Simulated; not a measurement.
**Na11Se12: nudged elastic band (part 1 of 3)**

System: Na11Se12 (defect cell, 23 atoms in the cell).
Method: DFT PBEsol, scalar-relativistic, plane waves, PAW, no spin polarisation.

The structure derives from a Materials Project entry. It belongs to a series of runs on one base structure; here: band between the two ends. Figures and captions count atoms from 1; the log counts them from 0 in places.

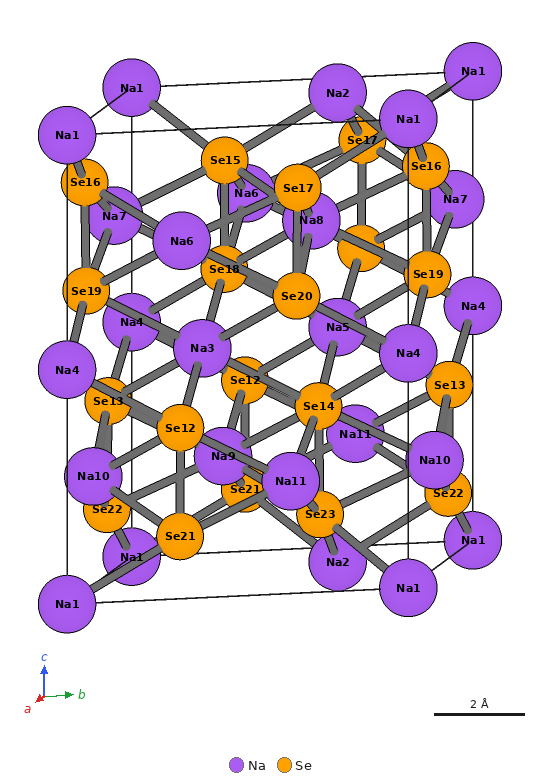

**Figure 1.** The structure as given in the input (ball-and-stick view of the cell of the calculation, seen slightly off an axis; atoms are numbered from 1 in the order of the input).

## Results in brief

| quantity | value |
| --- | --- |
| outcome | converged |
| highest image above the start | 0.380 eV |
| highest image above the end | 0.513 eV |
| electrons treated | 291 |
| hardware | 4 threads of Arm Neoverse V2, 24 GiB of memory available, shared host |
| wall time | 7.5 min (CPU time 30 min) |
| peak memory | 3 GiB |

## Notes

The order of the saddle point was not checked.

## The input
```yaml
crystal:
  lattice:
    - [6.9882872363, -4.034689517, 0.0]
    - [-6.9882872363, -4.034689517, 0.0]
    - [0.0, 0.0, -10.5335469891]
  atoms:
    - { symbol: Na, position: [0.0, 1.0, 0.0] }
    - { symbol: Na, position: [0.3333333333, 0.6666666667, 0.0] }
    - { symbol: Na, position: [0.6666666667, 0.3333333333, 0.5] }
    - { symbol: Na, position: [0.0, 1.0, 0.5] }
    - { symbol: Na, position: [0.3333333333, 0.6666666667, 0.5] }
    - { symbol: Na, position: [0.9862521206, 0.3333333333, 0.7619328518] }
    - { symbol: Na, position: [0.3470812127, 1.0137478794, 0.7619328518] }
    - { symbol: Na, position: [0.6666666667, 0.6529187873, 0.7619328518] }
    - { symbol: Na, position: [0.3470812127, 0.3333333333, 0.2380671482] }
    - { symbol: Na, position: [0.6666666667, 1.0137478794, 0.2380671482] }
    - { symbol: Na, position: [-0.0137478794, 0.6529187873, 0.2380671482] }
    - { symbol: Se, position: [1.0069203071, 0.3333333333, 0.3650853362] }
    - { symbol: Se, position: [0.3264130263, 0.9930796929, 0.3650853362] }
    - { symbol: Se, position: [0.6666666667, 0.6735869737, 0.3650853362] }
    - { symbol: Se, position: [0.3216831511, 0.3333333333, 0.8658152693] }
    - { symbol: Se, position: [0.6666666667, 0.9883498177, 0.8658152693] }
    - { symbol: Se, position: [0.0116501823, 0.6783168489, 0.8658152693] }
    - { symbol: Se, position: [0.3264130263, 0.3333333333, 0.6349146638] }
    - { symbol: Se, position: [0.6666666667, 0.9930796929, 0.6349146638] }
    - { symbol: Se, position: [0.0069203071, 0.6735869737, 0.6349146638] }
    - { symbol: Se, position: [1.0116501823, 0.3333333333, 0.1341847307] }
    - { symbol: Se, position: [0.3216831511, 0.9883498177, 0.1341847307] }
    - { symbol: Se, position: [0.6666666667, 0.6783168489, 0.1341847307] }
basis:
  ecutwfc: 420
kpoints:
  mp_grid: { grid: [3, 3, 2] }
hamiltonian:
  xc: pbesol
scf:
  occupations: { method: gaussian, width: 0.05 }
output:
  forces: true
neb:
  images: 1
  f_tol: 0.05
  max_iterations: 60
  order_check: false
  final_atoms:
    - { symbol: Na, position: [0.0082760178, 1.0, -0.0103164929] }
    - { symbol: Na, position: [0.3333333333, 0.6749426845, -0.0103164929] }
    - { symbol: Na, position: [0.6583906489, 0.3250573155, 0.5103164929] }
    - { symbol: Na, position: [0.0082760178, 1.0, 0.5103164929] }
    - { symbol: Na, position: [0.3333333333, 0.6749426845, 0.5103164929] }
    - { symbol: Na, position: [1.0, 0.3333333333, 0.75] }
    - { symbol: Na, position: [0.6583906489, 1.3250573155, 0.9896835071] }
    - { symbol: Na, position: [0.6666666667, 0.6666666667, 0.75] }
    - { symbol: Na, position: [0.3333333333, 0.3362412253, 0.25] }
    - { symbol: Na, position: [0.6695745586, 1.0, 0.25] }
    - { symbol: Na, position: [-0.0029078919, 0.6637587747, 0.25] }
    - { symbol: Se, position: [1.0, 0.3333333333, 0.3664725886] }
    - { symbol: Se, position: [0.3333333333, 1.0, 0.3655366609] }
    - { symbol: Se, position: [0.6666666667, 0.6666666667, 0.3664725886] }
    - { symbol: Se, position: [0.3333333333, 0.3390962752, 0.8642422329] }
    - { symbol: Se, position: [0.6724296085, 1.0, 0.8642422329] }
    - { symbol: Se, position: [-0.0057629419, 0.6609037248, 0.8642422329] }
    - { symbol: Se, position: [0.3333333333, 0.3390962752, 0.6357577671] }
    - { symbol: Se, position: [0.6724296085, 1.0, 0.6357577671] }
    - { symbol: Se, position: [-0.0057629419, 0.6609037248, 0.6357577671] }
    - { symbol: Se, position: [1.0, 0.3333333333, 0.1335274114] }
    - { symbol: Se, position: [0.3333333333, 1.0, 0.1344633391] }
    - { symbol: Se, position: [0.6666666667, 0.6666666667, 0.1335274114] }
```

Command:
```bash
dft run input.yaml --threads 4 --pin off --max-ram 9216MiB --backend cpu --events-out ev --progress --plain --runs-dir out
```

## Log
```
Warning: neb: disabling space-group detection — the band's intermediate images generally break the endpoint symmetry, so no spatial operation reduces the k-mesh or symmetrises the density, except that a semilocal band can use its path's symmetry ahead of convergence; time reversal is kept, so that k and −k are solved as one point where they differ and the mesh holds both, and exact exchange and, on two spinor components, a DFT+U term hold to it where the run has them: on two components no moment then forms, and a state that bears one, which a typed moment (crystal.atoms[].spin; refused beside efield: under a hybrid functional) reaches, can lie lower, under hf by electronvolts; crystal.symmetry.detect: false (a key that needs symmetry detection or time reversal refuses this as the deck is read) with time_reversal: false beside it drops time reversal too
Engine: dft, aarch64-unknown-linux-gnu
Pseudopotentials: kind: paw
Pseudopotential: Na, paw, valence charge 9, recommended cutoff 420 eV (normal), Na.paw
Pseudopotential: Se, paw, valence charge 16, recommended cutoff 420 eV (normal), Se.paw
Functional definition: PBEsol
  exchange = pbesol_x
  correlation = pbesol_c
NEB image 0
Crystal: 23 atoms, lattice volume = 593.999 Å³
Basis set: ecut = 420 eV, 11633 PW (Γ), exchange–correlation on 108×108×144 points (8 copies of the dense FFT grid, shifted against one another)
Bands: 175, of which v1, the nominal top of the filled ones, is band 146 counted from 1 (145 counted from 0)
Symmetry: 1 space group operations
k-points: 10 of 18 (time reversal used)
Non-local potential: Na, projectors of the file, l = 0: 3, l = 1: 2, l = 2: 1
Non-local potential: Se, projectors of the file, l = 0: 2, l = 1: 2, l = 2: 3, l = 3: 1
PAW form: soft (Blöchl's): semilocal exchange-correlation on the pseudo side does not see the compensation charge
PAW frozen core: Na, regenerated for the run's functional, and the local potential with it (the file was generated under x = pbe(κ = 0.804, μ = 0.2195149727645171), c = pbe(β = 0.06672455060314922))
PAW frozen core: Se, regenerated for the run's functional, and the local potential with it (the file was generated under x = pbe(κ = 0.804, μ = 0.2195149727645171), c = pbe(β = 0.06672455060314922))
PAW one-centre angular grid: Na, 110 points (default); XC on 64 Gauss nodes
PAW one-centre angular grid: Se, 590 points (default); XC on 64 Gauss nodes
Initial density: superposition of atomic densities (neutral atoms: chi_scale 0, normalization atom), corrected by the library's trained network
Initial wavefunctions: pseudopotential atomic-orbital guess
Functional: x = pbesol(κ = 0.804, μ = 0.12345679012345678), c = pbesol(β = 0.046)
SCF iter   1: F=—  HF=-81341.998919 eV  |F-HF|=—  |Δ(HF+E_count)|=         —  Δρ=2.58e-3  dr2=3.29e-2  ethr=1.77e-3  ⟨swp⟩=6.0  Hψ=6213  notcnv=0  defer=5
preconditioner: auto → LDOS  [insulator: Δε(μ)=0.087 eV  Ē_g=9.804 eV  σ=0.050 eV  W_gap=0.60  n_scr=134 (ndim 8)  ℏωp=13.9 eV  f_vac=0.125  D(μ)=11.64/eV (n_scr^D=60)  ε∞_Penn≈3.0  β→1.0]
SCF iter   2: F=—  HF=-81341.987256 eV  |F-HF|=—  |Δ(HF+E_count)|=   1.17e-2  Δρ=1.52e-3  dr2=1.15e-2  ethr=1.13e-5  ⟨swp⟩=2.0  Hψ=3544  notcnv=0  defer=226
SCF iter   3: F=—  HF=-81341.980604 eV  |F-HF|=—  |Δ(HF+E_count)|=   6.65e-3  Δρ=3.42e-4  dr2=9.39e-4  ethr=3.94e-6  ⟨swp⟩=2.0  Hψ=3048  notcnv=0  defer=226
SCF iter   4: F=—  HF=-81341.980458 eV  |F-HF|=—  |Δ(HF+E_count)|=   1.46e-4  Δρ=1.10e-4  dr2=1.05e-4  ethr=3.23e-7  ⟨swp⟩=3.0  Hψ=2898  notcnv=0  defer=226
SCF iter   5: F=—  HF=-81341.980430 eV  |F-HF|=—  |Δ(HF+E_count)|=   2.78e-5  Δρ=3.05e-5  dr2=9.64e-6  ethr=3.60e-8  ⟨swp⟩=2.0  Hψ=2982  notcnv=0  defer=226
SCF iter   6: F=—  HF=-81341.980670 eV  |F-HF|=—  |Δ(HF+E_count)|=   2.40e-4  Δρ=1.19e-5  dr2=3.57e-6  ethr=3.31e-9  ⟨swp⟩=2.0  Hψ=1844  notcnv=0  defer=226
SCF iter   7: F=—  HF=-81341.980670 eV  |F-HF|=—  |Δ(HF+E_count)|=   2.07e-7  Δρ=6.23e-6  dr2=8.90e-7  ethr=1.23e-9  ⟨swp⟩=2.0  Hψ=1809  notcnv=0  defer=226
SCF iter   8: F=-81341.980670 eV  HF=-81341.980670 eV  |F-HF|=7.47e-8  |Δ(HF+E_count)|=   1.76e-7  Δρ=2.99e-6  dr2=8.66e-8  ethr=3.44e-11  ⟨swp⟩=2.6  Hψ=6115  notcnv=0
SCF 1 converged in 8 iterations: F = -81341.980670 eV  dr2 = 8.66e-8
  greatest PAW one-centre occupation: 1.000 electrons in one spin orbital (limit 2), on the Se atom at site 15 (counted from 0), in its partial waves of l = 2
NSCF: frozen V_eff on 10 k-points
NEB image 2
SCF iter   1: F=—  HF=-81342.142526 eV  |F-HF|=—  |Δ(HF+E_count)|=         —  Δρ=2.81e-3  dr2=8.81e-2  ethr=1.77e-3  ⟨swp⟩=5.8  Hψ=6145  notcnv=0  defer=22
preconditioner: auto → LDOS  [insulator: Δε(μ)=0.064 eV  Ē_g=9.801 eV  σ=0.050 eV  W_gap=0.57  n_scr=134 (ndim 8)  ℏωp=13.9 eV  f_vac=0.118  D(μ)=12.55/eV (n_scr^D=72)  ε∞_Penn≈3.0  β→1.0]
SCF iter   2: F=—  HF=-81342.124869 eV  |F-HF|=—  |Δ(HF+E_count)|=   1.77e-2  Δρ=1.76e-3  dr2=2.96e-2  ethr=3.03e-5  ⟨swp⟩=2.0  Hψ=3553  notcnv=0  defer=217
SCF iter   3: F=—  HF=-81342.117084 eV  |F-HF|=—  |Δ(HF+E_count)|=   7.78e-3  Δρ=7.72e-4  dr2=1.53e-2  ethr=1.02e-5  ⟨swp⟩=2.0  Hψ=3026  notcnv=0  defer=217
SCF iter   4: F=—  HF=-81342.115271 eV  |F-HF|=—  |Δ(HF+E_count)|=   1.81e-3  Δρ=4.99e-4  dr2=5.10e-3  ethr=5.27e-6  ⟨swp⟩=2.0  Hψ=1820  notcnv=0  defer=217
SCF iter   5: F=—  HF=-81342.114244 eV  |F-HF|=—  |Δ(HF+E_count)|=   1.03e-3  Δρ=1.60e-4  dr2=8.88e-4  ethr=1.75e-6  ⟨swp⟩=3.0  Hψ=3019  notcnv=0  defer=217
SCF iter   6: F=—  HF=-81342.114081 eV  |F-HF|=—  |Δ(HF+E_count)|=   1.63e-4  Δρ=5.31e-5  dr2=5.46e-5  ethr=3.05e-7  ⟨swp⟩=2.0  Hψ=1799  notcnv=0  defer=217
SCF iter   7: F=—  HF=-81342.114380 eV  |F-HF|=—  |Δ(HF+E_count)|=   2.99e-4  Δρ=2.01e-5  dr2=8.04e-6  ethr=1.88e-8  ⟨swp⟩=2.0  Hψ=1880  notcnv=0  defer=217
SCF iter   8: F=—  HF=-81342.114379 eV  |F-HF|=—  |Δ(HF+E_count)|=   1.31e-6  Δρ=1.02e-5  dr2=1.94e-6  ethr=2.76e-9  ⟨swp⟩=2.1  Hψ=2887  notcnv=0  defer=217
SCF iter   9: F=—  HF=-81342.114378 eV  |F-HF|=—  |Δ(HF+E_count)|=   5.47e-7  Δρ=3.58e-6  dr2=2.08e-7  ethr=6.66e-10  ⟨swp⟩=3.0  Hψ=2971  notcnv=0  defer=217
SCF iter  10: F=-81342.114378 eV  HF=-81342.114378 eV  |F-HF|=7.70e-9  |Δ(HF+E_count)|=   1.56e-8  Δρ=1.19e-6  dr2=1.62e-8  ethr=3.44e-11  ⟨swp⟩=4.0  Hψ=4828  notcnv=0
SCF 2 converged in 10 iterations: F = -81342.114378 eV  dr2 = 1.62e-8
  greatest PAW one-centre occupation: 1.000 electrons in one spin orbital (limit 2), on the Se atom at site 16 (counted from 0), in its partial waves of l = 2
NSCF: frozen V_eff on 10 k-points
NEB end point (image 0): max|allowed force component| = 6.639e-3 eV/Å (the criterion of neb.relax_end_points is 1.000e-2)
NEB end point (image 2): max|allowed force component| = 1.200e-2 eV/Å (the criterion of neb.relax_end_points is 1.000e-2)
NEB image 1
SCF iter   1: F=—  HF=-81341.133964 eV  |F-HF|=—  |Δ(HF+E_count)|=         —  Δρ=2.84e-3  dr2=6.57e-2  ethr=1.77e-3  ⟨swp⟩=5.9  Hψ=6215  notcnv=0  defer=16
preconditioner: auto → LDOS  [metal: Δε(μ)=0.013 eV  Ē_g=9.799 eV  σ=0.050 eV  W_gap=0.15  n_scr=134 (ndim 8)  ℏωp=13.9 eV  f_vac=0.129  D(μ)=11.18/eV (n_scr^D=60)  β→1.0]
SCF iter   2: F=—  HF=-81341.119436 eV  |F-HF|=—  |Δ(HF+E_count)|=   1.45e-2  Δρ=1.75e-3  dr2=2.08e-2  ethr=2.26e-5  ⟨swp⟩=2.0  Hψ=3550  notcnv=0  defer=220
SCF iter   3: F=—  HF=-81341.111315 eV  |F-HF|=—  |Δ(HF+E_count)|=   8.12e-3  Δρ=5.79e-4  dr2=6.93e-3  ethr=7.14e-6  ⟨swp⟩=2.0  Hψ=3054  notcnv=0  defer=220
SCF iter   4: F=—  HF=-81341.110473 eV  |F-HF|=—  |Δ(HF+E_count)|=   8.43e-4  Δρ=3.11e-4  dr2=2.25e-3  ethr=2.38e-6  ⟨swp⟩=2.0  Hψ=1860  notcnv=0  defer=220
SCF iter   5: F=—  HF=-81341.110138 eV  |F-HF|=—  |Δ(HF+E_count)|=   3.34e-4  Δρ=1.41e-4  dr2=5.04e-4  ethr=7.75e-7  ⟨swp⟩=2.0  Hψ=1821  notcnv=0  defer=220
SCF iter   6: F=—  HF=-81341.110049 eV  |F-HF|=—  |Δ(HF+E_count)|=   8.95e-5  Δρ=4.31e-5  dr2=2.67e-5  ethr=1.73e-7  ⟨swp⟩=2.0  Hψ=1816  notcnv=0  defer=220
SCF iter   7: F=—  HF=-81341.110440 eV  |F-HF|=—  |Δ(HF+E_count)|=   3.92e-4  Δρ=1.48e-5  dr2=1.76e-6  ethr=9.16e-9  ⟨swp⟩=2.1  Hψ=2277  notcnv=0  defer=220
SCF iter   8: F=—  HF=-81341.110441 eV  |F-HF|=—  |Δ(HF+E_count)|=   1.18e-6  Δρ=6.20e-6  dr2=4.36e-7  ethr=6.05e-10  ⟨swp⟩=2.0  Hψ=2878  notcnv=0  defer=220
SCF iter   9: F=—  HF=-81341.110441 eV  |F-HF|=—  |Δ(HF+E_count)|=   3.06e-8  Δρ=3.11e-6  dr2=1.89e-7  ethr=1.50e-10  ⟨swp⟩=2.1  Hψ=2171  notcnv=0  defer=220
SCF iter  10: F=-81341.110441 eV  HF=-81341.110441 eV  |F-HF|=5.94e-8  |Δ(HF+E_count)|=   2.58e-8  Δρ=1.90e-6  dr2=6.82e-8  ethr=3.44e-11  ⟨swp⟩=3.6  Hψ=4742  notcnv=0
SCF 3 converged in 10 iterations: F = -81341.110441 eV  dr2 = 6.82e-8
NEB iter   1: max|band force component| = 1.925e0 eV/Å  barrier→ = 0.8702 eV  barrier← = 1.0039 eV  Δτ_max = 0.1671 Å  (28 SCF iters)
NEB image 1
Initial density: handed on by an earlier stage of this run
Initial wavefunctions: those handed on with the density
iter 1 solved again at ethr=6.57e-5 eV; its pass at ethr=3.10e-3 eV (dr2=1.91e-1 eV) is discarded
```
